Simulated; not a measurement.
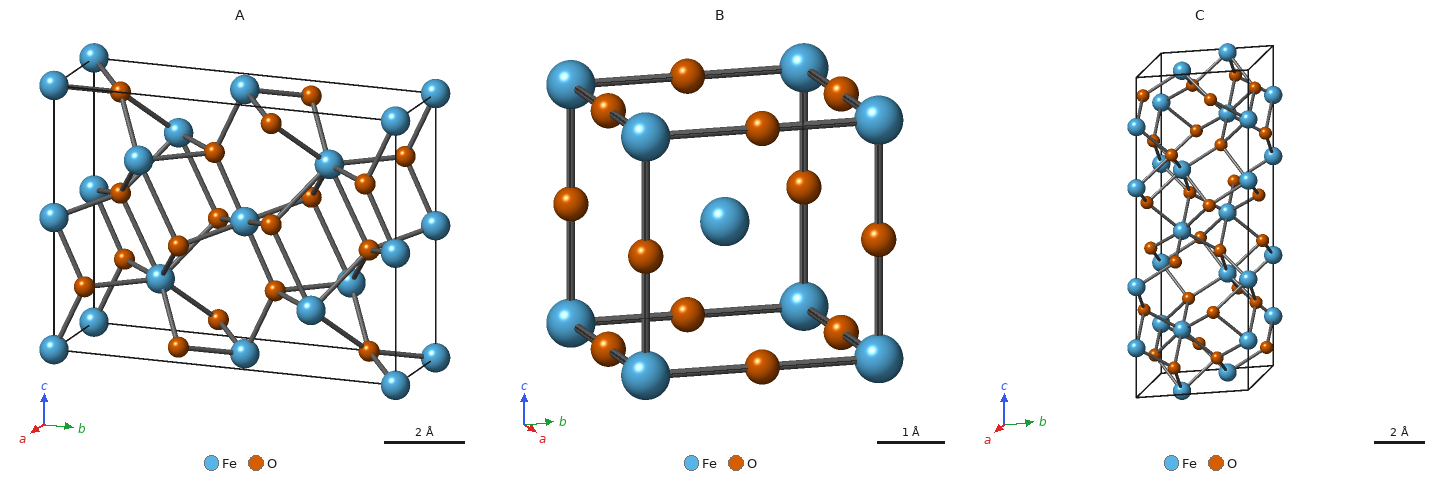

Three structures of Fe$_{2}$O$_{3}$, each relaxed to rest (conventional cells in solid outline, small ones repeated, each panel with its own scale). Method: DFT PBE, scalar-relativistic, plane waves, PAW, with collinear spins.

Question: What are the structures shown?

Answer: A: 20 atoms a cell on a base-centred orthorhombic lattice, Cmcm; B: 5 atoms a cell on a primitive cubic lattice, Pm-3m; C: corundum, R-3c.

Question: Which of these is lowest in energy, and how far above it do the others lie?

Answer: C, then A (+135 meV/atom) and B (+553 meV/atom), energies at zero smearing.

Question: Collect the results in a table.

Answer:
| panel | structure | E − E(lowest) (meV/atom) | volume (Å³/atom) | gap (eV) |
| --- | --- | --- | --- | --- |
| C | R-3c | 0 | 8.8 | metal |
| A | Cmcm | 135 | 8.9 | metal |
| B | Pm-3m | 553 | 10.1 | metal |

Some of these may be structure types tried for this composition rather than known phases, and the most stable form need not be among them. Gaps are taken on the k-mesh, the band path or extra points of each run.

Cost: 3 timed runs behind this (PBE cell relaxation; inputs of 5 to 10 atoms) needed 2.6 to 14 min of wall time each, on one thread of various Arm Neoverse and Intel Xeon processors. The hosts were shared, and the program was a development build.
